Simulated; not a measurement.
Geometry relaxation of SiC (part 1 of 2)

The run: geometry relaxation of SiC (2 atoms in the cell). Method and program: DFT PBE, scalar-relativistic, plane waves, PAW, no spin polarisation.

The structure derives from a Materials Project entry. Figures and captions count atoms from 1; the log counts them from 0 in places.

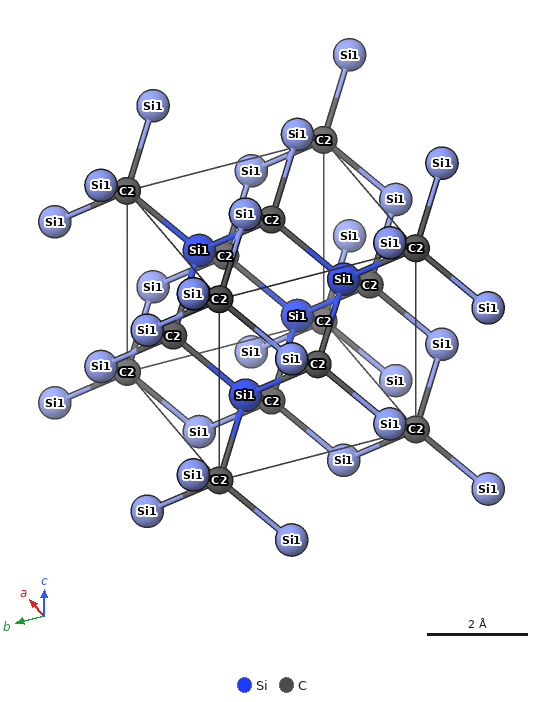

**Figure 1.** The input geometry (ball-and-stick view of the cell 4 times as large as that of the calculation, set on its symmetry axes, seen at an oblique angle; neighbours outside the cell are drawn fainter; atoms are numbered from 1 in the order of the input). An atom can appear more than once, as a periodic image.

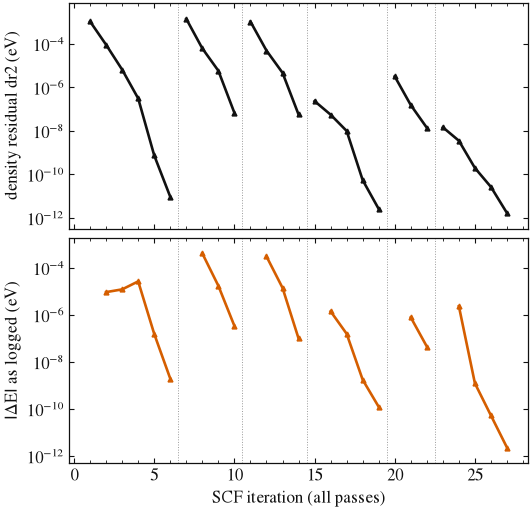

**Figure 2.** Convergence of the self-consistent field: density residual dr2 and size of the energy change against the SCF iteration. The dotted lines part the SCF passes of the relaxation: geometry steps, rejected trials and re-solves on a re-selected basis. The 6 passes take 3 to 6 iterations each, 27 in all.

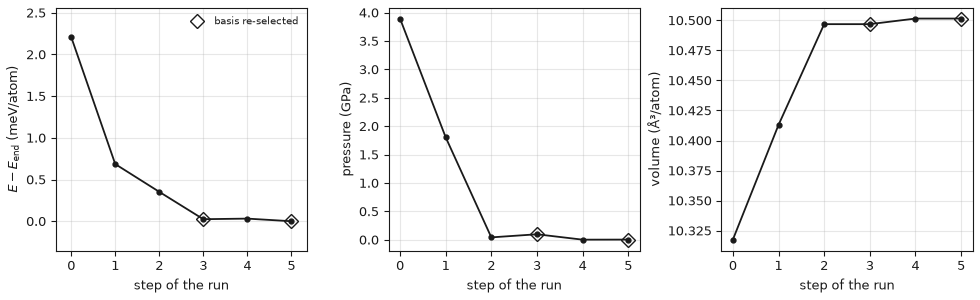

**Figure 3.** Progress of the relaxation, step by step (the first geometry is step 0 here and step 1 in the log).

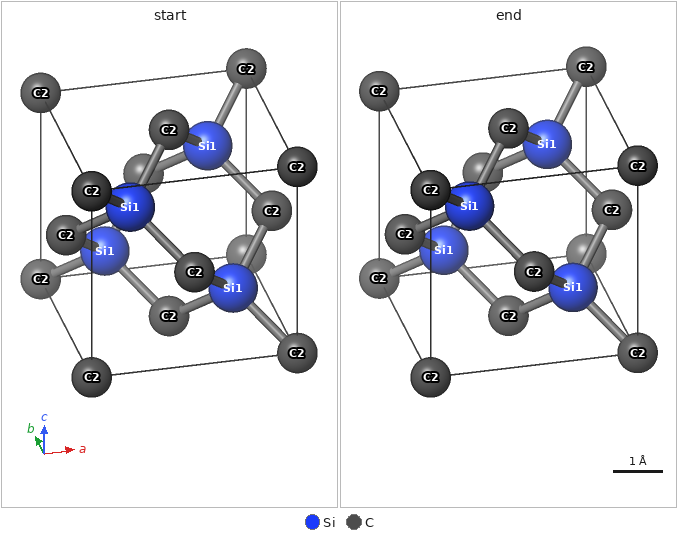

**Figure 4.** Before (left) and after (right) the relaxation, at one scale (ball-and-stick view of the cell 4 times as large as that of the calculation, set on its symmetry axes, seen at an oblique angle). The energy falls by 2.2 meV per atom in 3 geometry steps. All forces vanish by symmetry, so only the cell relaxes. Pressure: 3.90 GPa at the start and 0.00 GPa at the end. The basis was re-selected once at an unchanged geometry, which shifts the energy a little without any move. The atoms keep their places relative to the cell (all moves are under 0.005 Å). The drawn cell changes as follows: a = b = c 4.354 → 4.380 Å (+0.6 %); the volume changes by +1.8 %. Among the contacts that change: Si1–C2 1.885 → 1.896 Å. The space group stays F-43m (No. 216). The energy change given includes the shifts at the re-selections in mid-walk, which come without any move. A last SCF at the same geometry on a re-selected plane-wave basis shifts the energy by next to nothing (0.0 meV per atom). (Atoms are counted from 1 in the order of the input.)

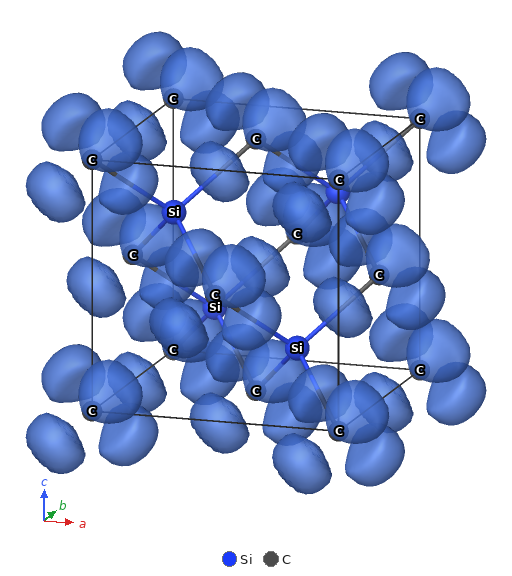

**Figure 5.** Isosurface of the ELF at 0.8 (blue), seen slightly off an axis. Only the valence region is drawn (cores and ρ < 0.01 e/Å³ removed). Sticks mark near contacts. The outline is the cell set on symmetry axes. Values along the shortest contacts: Si–C (1.90 Å): the ELF peaks at about 0.95 between the atoms, which marks localised, shared-pair bonding. Core electrons are frozen (PAW), so the fields are smoothed inside the atomic spheres.

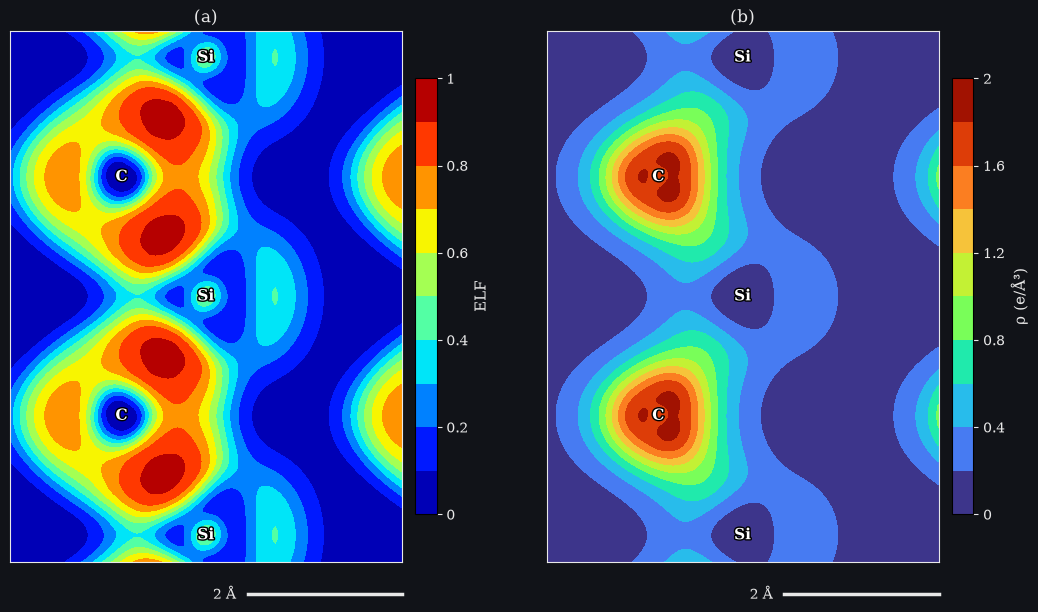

**Figure 6.** (a) ELF; (b) valence electron density on the (110) plane of the conventional cell. Si–C (1.90 Å): ρ at the midpoint is about 0.87 e/Å³; the ELF peaks at about 0.95 between the atoms (a shared electron pair). Away from the nuclei the density in this plane falls to 0.05 e/Å³ at its lowest.

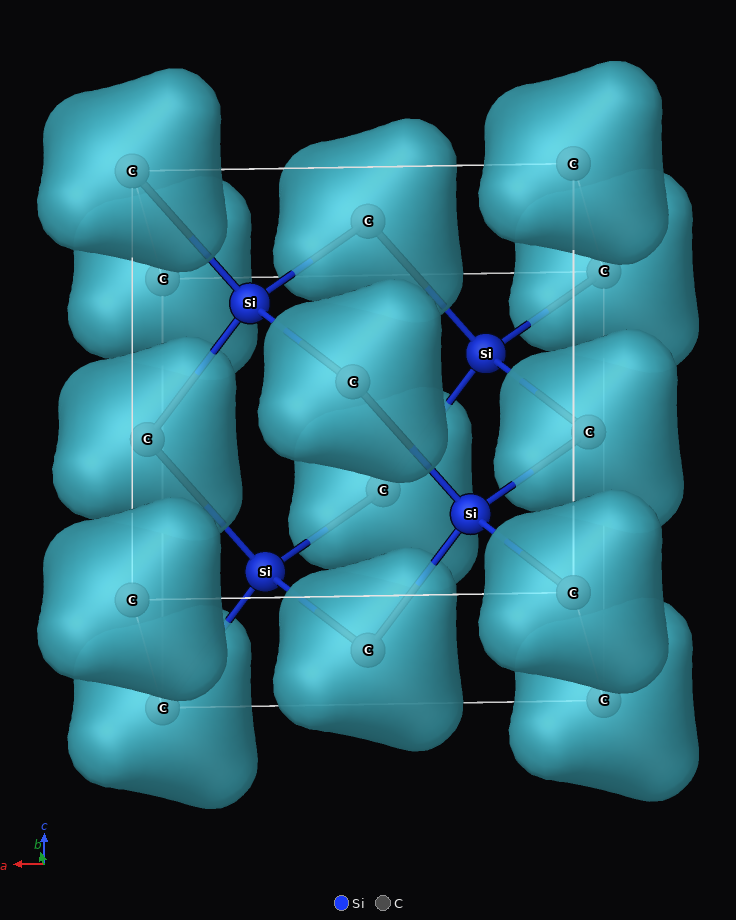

**Figure 7.** Isosurface of the valence pseudo-density at 0.6 e/Å³ (cyan), seen at an oblique angle. Sticks mark near contacts. The outline is the cell set on symmetry axes. At this value the density breaks into separate islands; it holds about 45 % of the electrons treated as valence. On the grid the lowest density along these lines, outside the cores, is 0.7 e/Å³ (Si–C, 1.90 Å).

The input that produced these results follows, with the program's output.

## The input
```yaml
crystal:
  lattice:
    - [0.0, 2.1769966238, 2.1769966238]
    - [2.1769966238, 0.0, 2.1769966238]
    - [2.1769966238, 2.1769966238, 0.0]
  atoms:
    - { symbol: Si, position: [0.25, 0.25, 0.25] }
    - { symbol: C, position: [0.0, 0.0, 0.0] }
basis:
  ecutwfc: 420
kpoints:
  mp_grid: { grid: [10, 10, 10] }
hamiltonian:
  xc: pbe
scf:
  occupations: { method: gaussian, width: 0.02 }
output:
  forces: true
  stress: true
  eigenvalues: true
  write_density: true
  write_potential: true
  elf: true
  volumetric_format: npy
relax:
  adjacent_minimum: "off"
  f_tol: 0.005
  max_steps: 80
  cell: { stress_tol: 0.05 }
```

Command:
```bash
dft run input.yaml --threads 8 --pin off --max-ram 16384MiB --backend cpu --events-out ev --progress --plain --runs-dir out
```

## What the program printed
```
Engine: dft, aarch64-unknown-linux-gnu
Pseudopotentials: kind: paw
Pseudopotential: Si, paw, valence charge 4, recommended cutoff 420 eV (normal), Si.paw
Pseudopotential: C, paw, valence charge 4, recommended cutoff 420 eV (normal), C.paw
Functional definition: PBE
  parameter kappa = 0.804
  parameter beta = 0.06672455060314922
  exchange = pbe_x(kappa = kappa, mu = beta*pi^2/3)
  correlation = pbe_c(beta = beta)
Crystal: 2 atoms, lattice volume = 20.635 Å³
Basis set: ecut = 420 eV, 411 PW (Γ), exchange–correlation on 48×48×48 points (8 copies of the dense FFT grid, shifted against one another)
Bands: 8, of which v1, the nominal top of the filled ones, is band 4 counted from 1 (3 counted from 0)
Symmetry: 24 space group operations
Space group: F-43m (ITA 216), of the structure as read, at distance tolerance 2.7e-5 Å
k-points: 47 of 1000 (time reversal used)
Non-local potential: Si, projectors of the file, l = 0: 2, l = 1: 2, l = 2: 2
Non-local potential: C, projectors of the file, l = 0: 2, l = 1: 2, l = 2: 1
PAW form: soft (Blöchl's): semilocal exchange-correlation on the pseudo side does not see the compensation charge
PAW one-centre angular grid: Si, 110 points (default); XC on 64 Gauss nodes
PAW one-centre angular grid: C, 110 points (default); XC on 64 Gauss nodes
Initial density: superposition of atomic densities (neutral atoms: chi_scale 0, normalization atom), corrected by the library's trained network
Initial wavefunctions: pseudopotential atomic-orbital guess
Functional: x = pbe(κ = 0.804, μ = 0.2195149727645171), c = pbe(β = 0.06672455060314922)
SCF iter   1: F=—  HF=-887.155704 eV  |F-HF|=—  |Δ(HF+E_count)|=         —  Δρ=2.24e-3  dr2=1.05e-3  ethr=1.77e-3  ⟨swp⟩=6.1  Hψ=3154  notcnv=0
preconditioner: auto → none  [insulator: Δε(μ)=1.334 eV  Ē_g=14.065 eV  σ=0.020 eV  W_gap=1.00  n_scr=0 (ndim 8)  ℏωp=23.1 eV  f_vac=0.000  D(μ)=0.00/eV (n_scr^D=0)  ε∞_Penn≈3.7]
SCF iter   2: F=—  HF=-887.155695 eV  |F-HF|=—  |Δ(HF+E_count)|=   9.18e-6  Δρ=8.34e-4  dr2=8.92e-5  ethr=1.32e-5  ⟨swp⟩=2.4  Hψ=1068  notcnv=0
SCF iter   3: F=—  HF=-887.155707 eV  |F-HF|=—  |Δ(HF+E_count)|=   1.20e-5  Δρ=3.58e-4  dr2=6.41e-6  ethr=1.11e-6  ⟨swp⟩=2.6  Hψ=558  notcnv=0
SCF iter   4: F=—  HF=-887.155733 eV  |F-HF|=—  |Δ(HF+E_count)|=   2.62e-5  Δρ=4.16e-5  dr2=3.06e-7  ethr=8.01e-8  ⟨swp⟩=2.1  Hψ=550  notcnv=0
iter 5 did not close the SCF: its close was put off for the readings that it lacked (scf_convergence_deferred on its scf_iter line)
SCF iter   5: F=-887.155733 eV  HF=-887.155733 eV  |F-HF|=1.82e-9  |Δ(HF+E_count)|=   1.53e-7  Δρ=2.93e-6  dr2=7.34e-10  ethr=3.82e-9  ⟨swp⟩=2.2  Hψ=550  notcnv=0
SCF iter   6: F=-887.155733 eV  HF=-887.155733 eV  |F-HF|=3.23e-11  |Δ(HF+E_count)|=   1.93e-9  Δρ=3.23e-7  dr2=9.24e-12  ethr=9.17e-12  ⟨swp⟩=4.5  Hψ=1689  notcnv=0
SCF 1 converged in 6 iterations: F = -887.155733 eV  dr2 = 9.24e-12
  greatest PAW one-centre occupation: 0.645 electrons in one spin orbital (limit 2), on the C atom at site 1 (counted from 0), in its partial waves of l = 0
relax step   1: F+E_penalty+E_count = -887.15573332 eV  Δ(F+E_penalty+E_count) = +0.000e0 eV  max|allowed force component| = 4.071e-16 eV/Å  Δτ_max = 0.0000 Å  P = +3.896 GPa  Ω = 20.635 Å³  (6 SCF iters, accepted)
Crystal: 2 atoms, lattice volume = 20.826 Å³
Initial density: handed on by an earlier stage of this run
Initial wavefunctions: those handed on with the density
iter 1 solved again at ethr=1.75e-5 eV; its pass at ethr=3.10e-3 eV (dr2=1.40e-3 eV) is discarded
SCF iter   1: F=—  HF=-887.159203 eV  |F-HF|=—  |Δ(HF+E_count)|=         —  Δρ=2.31e-3  dr2=1.38e-3  ethr=1.75e-5  ⟨swp⟩=1.0  Hψ=3121  notcnv=0
preconditioner: auto → none  [insulator: Δε(μ)=1.337 eV  Ē_g=13.978 eV  σ=0.020 eV  W_gap=1.00  n_scr=0 (ndim 8)  ℏωp=23.0 eV  f_vac=0.000  D(μ)=0.00/eV (n_scr^D=0)  ε∞_Penn≈3.7]
SCF iter   2: F=—  HF=-887.158798 eV  |F-HF|=—  |Δ(HF+E_count)|=   4.05e-4  Δρ=5.88e-4  dr2=6.08e-5  ethr=1.72e-5  ⟨swp⟩=2.4  Hψ=724  notcnv=0
SCF iter   3: F=—  HF=-887.158781 eV  |F-HF|=—  |Δ(HF+E_count)|=   1.70e-5  Δρ=1.75e-4  dr2=5.72e-6  ethr=7.60e-7  ⟨swp⟩=2.5  Hψ=538  notcnv=0
SCF iter   4: F=-887.158781 eV  HF=-887.158781 eV  |F-HF|=4.67e-8  |Δ(HF+E_count)|=   3.36e-7  Δρ=2.21e-5  dr2=6.66e-8  ethr=2.50e-9  ⟨swp⟩=6.0  Hψ=2045  notcnv=0
SCF 2 converged in 4 iterations: F = -887.158781 eV  dr2 = 6.66e-8
  greatest PAW one-centre occupation: 0.644 electrons in one spin orbital (limit 2), on the C atom at site 1 (counted from 0), in its partial waves of l = 0
```

Time and hardware: the PBE cell relaxation behind this (2 atoms in its input) took 1.7 s of wall time on 8 threads of Arm Neoverse V1, with a peak memory of 0.31 GiB. The host was shared, so the time is rough. The program was a development build.
